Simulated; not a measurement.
## From MoN$_{2}$ to WN$_{2}$

System: MoN$_{2}$ (R-3m, 3 atoms in the cell).
Method of run 1: DFT PBE, scalar-relativistic, plane waves, PAW, no spin polarisation.
System of run 2: WN$_{2}$ (R-3m, 3 atoms in the cell).

On run 1: The structure was made by swapping elements on the sites of another compound; it need not be a known phase. On run 2: The structure derives from an entry of the Crystallography Open Database. Text and figures count atoms from 1; the logs count them from 0 in places.

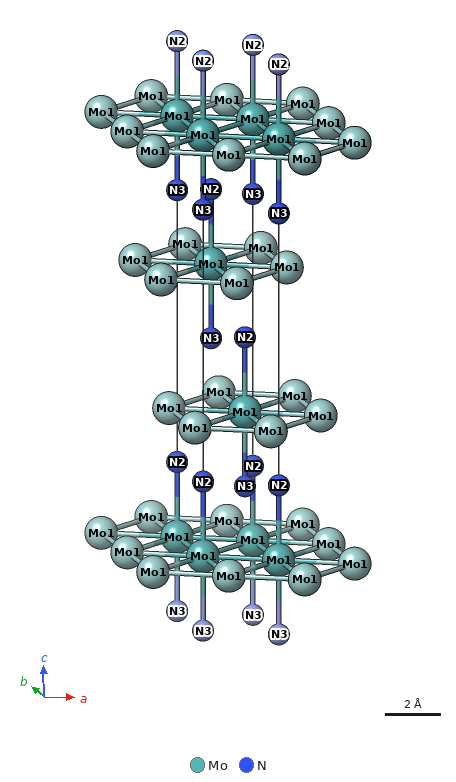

**Figure 1.** The structure (ball-and-stick view of the cell 3 times as large as that of the calculation, set on its symmetry axes, seen slightly off an axis; neighbours outside the cell are drawn fainter; atoms are numbered from 1 in the order of the input).

### Input file, run 1
```yaml
crystal:
  lattice:
    - [1.4109766766, 0.8146277641, 5.3379569671]
    - [-1.4109766766, 0.8146277641, 5.3379569671]
    - [0.0, -1.6292555281, 5.3379569671]
  atoms:
    - { symbol: Mo, position: [0.0, 0.0, 0.0] }
    - { symbol: "N", position: [0.177, 0.177, 0.177] }
    - { symbol: "N", position: [0.823, 0.823, 0.823] }
basis:
  ecutwfc: 420
kpoints:
  mp_grid: { grid: [18, 18, 18] }
hamiltonian:
  xc: pbe
scf:
  occupations: { method: gaussian, width: 0.1 }
output:
  forces: true
  stress: true
  eigenvalues: true
```

Hardware: 1 thread of an Arm (aarch64) CPU, shared host.

### Output, shortened to warnings, some set-up lines, iterations and results (run 1)
```
Basis set: ecut = 420 eV, 737 PW (Γ), FFT grids on a1−a3, a2−a3, a3, exchange–correlation on 40×40×80 points (8 copies of the dense FFT grid, shifted against one another)
Symmetry: 12 space group operations
k-points: 580 of 5832
Initial density: superposition of atomic densities (neutral atoms: chi_scale 0, normalization atom), corrected by the library's trained network
[...]
SCF iter   1: F=—  HF=-5716.409583 eV  |F-HF|=—  |Δ(HF+E_count)|=         —  Δρ=2.13e-2  dr2=3.72e-1  ethr=1.77e-3  ⟨swp⟩=5.0  Hψ=42151  notcnv=0
SCF iter   2: F=—  HF=-5716.396856 eV  |F-HF|=—  |Δ(HF+E_count)|=   1.27e-2  Δρ=1.48e-2  dr2=2.41e-1  ethr=1.55e-3  ⟨swp⟩=1.0  Hψ=13920  notcnv=0
SCF iter   3: F=—  HF=-5716.376133 eV  |F-HF|=—  |Δ(HF+E_count)|=   2.07e-2  Δρ=2.66e-3  dr2=8.48e-4  ethr=1.00e-3  ⟨swp⟩=1.4  Hψ=10067  notcnv=0
SCF iter   4: F=—  HF=-5716.376256 eV  |F-HF|=—  |Δ(HF+E_count)|=   1.23e-4  Δρ=5.96e-4  dr2=6.31e-5  ethr=3.53e-6  ⟨swp⟩=2.6  Hψ=17186  notcnv=0
SCF iter   5: F=—  HF=-5716.376266 eV  |F-HF|=—  |Δ(HF+E_count)|=   9.97e-6  Δρ=8.27e-5  dr2=3.26e-6  ethr=2.63e-7  ⟨swp⟩=2.5  Hψ=13653  notcnv=0
SCF iter   6: F=-5716.376266 eV  HF=-5716.376266 eV  |F-HF|=1.07e-8  |Δ(HF+E_count)|=   1.75e-7  Δρ=1.09e-5  dr2=1.86e-8  ethr=4.17e-10  ⟨swp⟩=3.0  Hψ=37884  notcnv=0
SCF 1 converged in 6 iterations: F = -5716.376266 eV  dr2 = 1.86e-8
SCF converged after 6 iterations
Free energy (F): -5716.376266 eV
Harris-Foulkes:  -5716.376266 eV  (|F-HF|=1.07e-8)
Internal energy: -5716.366145 eV  (E = F + TS)
E sigma→0 (E₀):  -5716.371206 eV
Entropy (-TS):   -0.010122 eV (-3.374 meV/atom)
Fermi energy:    12.320972 eV
--- Per-component energies (eV) ---
  E_band       = -143.352043
  E_kinetic    = 683.473414
  E_local      = -1392.972454  (includes V_loc(G=0)·N_el)
  E_nonlocal   = 238.496204
  E_hartree    = 439.948760
  E_xc         = -297.822053
  E_vxc        = -373.871227  (∫ρ·V_xc dr)
  E_paw        = -3452.445033  (= ΣΔE_a)
  E_vpaw       = -178.372307  (= ΣTr[D̂ρ^β])
  E_aug_tail   = 0.000199  (compensation charges beyond the density's cutoff)
  E_ewald      = -1935.045181
  E_smearing   = -0.010122  (= −TS)
  E_closure    = -0.000000  (closes the sum)
  Σ components = -5716.376266   (vs F -5716.376266, Δ=0.00e0)
--- Forces (eV/Å), atoms counted from 1 ---
  atom   1  Mo    -0.00000000     0.00000000    -0.00000000
  atom   2  N     -0.00000000     0.00000000     1.10773631
  atom   3  N     -0.00000000    -0.00000000    -1.10773631
  max |Σ_I F_I| component: 2.22e-16 eV/Å
--- Stress (GPa, compression-positive) ---
      -11.157863       0.000000       0.000000
        0.000000     -11.157863      -0.000000
        0.000000      -0.000000     -14.511857
  P = ⅓ Tr σ = -12.2759 GPa (-122.759 kbar)
```

For run 2 the input was changed thus:
```diff
-    - [1.4109766766, 0.8146277641, 5.3379569671]
-    - [-1.4109766766, 0.8146277641, 5.3379569671]
-    - [0.0, -1.6292555281, 5.3379569671]
+    - [1.4449992602, 0.8342707119, 5.46667]
+    - [-1.4449992602, 0.8342707119, 5.46667]
+    - [0.0, -1.6685414237, 5.46667]
-    - { symbol: Mo, position: [0.0, 0.0, 0.0] }
+    - { symbol: W, position: [0.0, 0.0, 0.0] }
-  mp_grid: { grid: [18, 18, 18] }
+  mp_grid: { grid: [9, 9, 9] }
```

How does run 2 compare with run 1?

The total energies belong to different systems, so their difference says nothing on which is more stable or more accurate. The pressure goes from −12.28 to −18.90 GPa. The largest force goes from 1.108 to 0.382 eV/Å. The volume per atom goes from 12.27 to 13.18 Å³. The SCF takes 7 iterations against 6. The irreducible k-points go from 580 to 85. The plane waves at Γ go from 737 to 781.

### Output, shortened to warnings, some set-up lines, iterations and results (run 2)
```
Basis set: ecut = 420 eV, 781 PW (Γ), FFT grids on a1−a3, a2−a3, a3, exchange–correlation on 40×40×80 points (8 copies of the dense FFT grid, shifted against one another)
Symmetry: 12 space group operations
k-points: 85 of 729
Initial density: superposition of atomic densities (neutral atoms: chi_scale 0, normalization atom), corrected by the library's trained network
[...]
SCF iter   1: F=—  HF=-11144.389270 eV  |F-HF|=—  |Δ(HF+E_count)|=         —  Δρ=1.57e-2  dr2=2.15e-1  ethr=1.77e-3  ⟨swp⟩=5.1  Hψ=5875  notcnv=0
SCF iter   2: F=—  HF=-11144.382663 eV  |F-HF|=—  |Δ(HF+E_count)|=   6.61e-3  Δρ=1.13e-2  dr2=1.57e-1  ethr=8.96e-4  ⟨swp⟩=1.0  Hψ=2040  notcnv=0
SCF iter   3: F=—  HF=-11144.368423 eV  |F-HF|=—  |Δ(HF+E_count)|=   1.42e-2  Δρ=3.32e-3  dr2=3.37e-3  ethr=6.56e-4  ⟨swp⟩=1.1  Hψ=1410  notcnv=0
SCF iter   4: F=—  HF=-11144.368340 eV  |F-HF|=—  |Δ(HF+E_count)|=   8.22e-5  Δρ=7.38e-4  dr2=3.17e-4  ethr=1.40e-5  ⟨swp⟩=1.0  Hψ=1893  notcnv=0
SCF iter   5: F=—  HF=-11144.368342 eV  |F-HF|=—  |Δ(HF+E_count)|=   1.91e-6  Δρ=2.23e-4  dr2=1.43e-5  ethr=1.32e-6  ⟨swp⟩=1.0  Hψ=1362  notcnv=0
SCF iter   6: F=—  HF=-11144.368348 eV  |F-HF|=—  |Δ(HF+E_count)|=   5.32e-6  Δρ=5.48e-5  dr2=5.25e-7  ethr=5.97e-8  ⟨swp⟩=2.2  Hψ=2286  notcnv=0
SCF iter   7: F=-11144.368348 eV  HF=-11144.368348 eV  |F-HF|=2.84e-9  |Δ(HF+E_count)|=   1.40e-7  Δρ=8.43e-6  dr2=1.33e-8  ethr=4.17e-10  ⟨swp⟩=5.2  Hψ=5667  notcnv=0
SCF 1 converged in 7 iterations: F = -11144.368348 eV  dr2 = 1.33e-8
SCF converged after 7 iterations
Free energy (F): -11144.368348 eV
Harris-Foulkes:  -11144.368348 eV  (|F-HF|=2.84e-9)
Internal energy: -11144.356854 eV  (E = F + TS)
E sigma→0 (E₀):  -11144.362601 eV
Entropy (-TS):   -0.011494 eV (-3.831 meV/atom)
Fermi energy:    11.771303 eV
--- Per-component energies (eV) ---
  E_band       = -199.520522
  E_kinetic    = 685.402112
  E_local      = -1247.215729  (includes V_loc(G=0)·N_el)
  E_nonlocal   = 96.223823
  E_hartree    = 402.766962
  E_xc         = -379.095154
  E_vxc        = -380.856985  (∫ρ·V_xc dr)
  E_paw        = -8812.954518  (= ΣΔE_a)
  E_vpaw       = -158.609255  (= ΣTr[D̂ρ^β])
  E_aug_tail   = 0.000090  (compensation charges beyond the density's cutoff)
  E_ewald      = -1889.484441
  E_smearing   = -0.011494  (= −TS)
  E_closure    = 0.000000  (closes the sum)
  Σ components = -11144.368348   (vs F -11144.368348, Δ=0.00e0)
--- Forces (eV/Å), atoms counted from 1 ---
  atom   1  W      0.00000000    -0.00000000     0.00000000
  atom   2  N      0.00000000     0.00000000     0.38233331
  atom   3  N      0.00000000    -0.00000000    -0.38233331
  max |Σ_I F_I| component: 0.00e0 eV/Å
--- Stress (GPa, compression-positive) ---
      -19.681691       0.000000       0.000000
        0.000000     -19.681691       0.000000
       -0.000000       0.000000     -17.342211
  P = ⅓ Tr σ = -18.9019 GPa (-189.019 kbar)
```

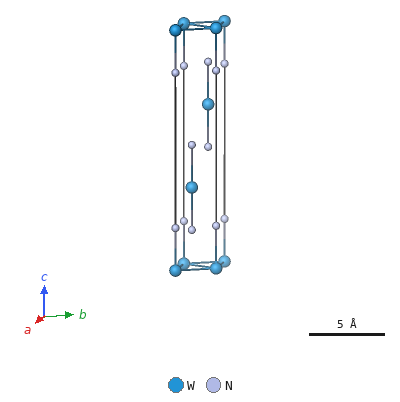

**Figure 2.** The input structure of run 2 (ball-and-stick view of the cell 3 times as large as that of the calculation, set on its symmetry axes, seen slightly off an axis).

### The two runs side by side

```tsv
quantity	run 1	run 2
outcome	converged	converged
free energy per atom (eV)	−1905.4588	−3714.7894
energy per atom, smearing taken to zero (eV)	−1905.4571	−3714.7875
gap on the mesh (eV)	0.00	0.00
pressure (GPa)	−12.28	−18.90
volume per atom (Å³)	12.27	13.18
largest force (eV/Å)	1.108	0.382
SCF iterations	6	7
irreducible k-points	580	85
plane waves at Γ	737	781
wall time (shared host)	16 s	2.9 s
```

For run 1: The cell is under a tension of 12.3 GPa at this level, so it is not at its volume of zero pressure. For run 2: Spin–orbit coupling is left out, which matters for W. The cell is under a tension of 18.9 GPa at this level, so it is not at its volume of zero pressure.
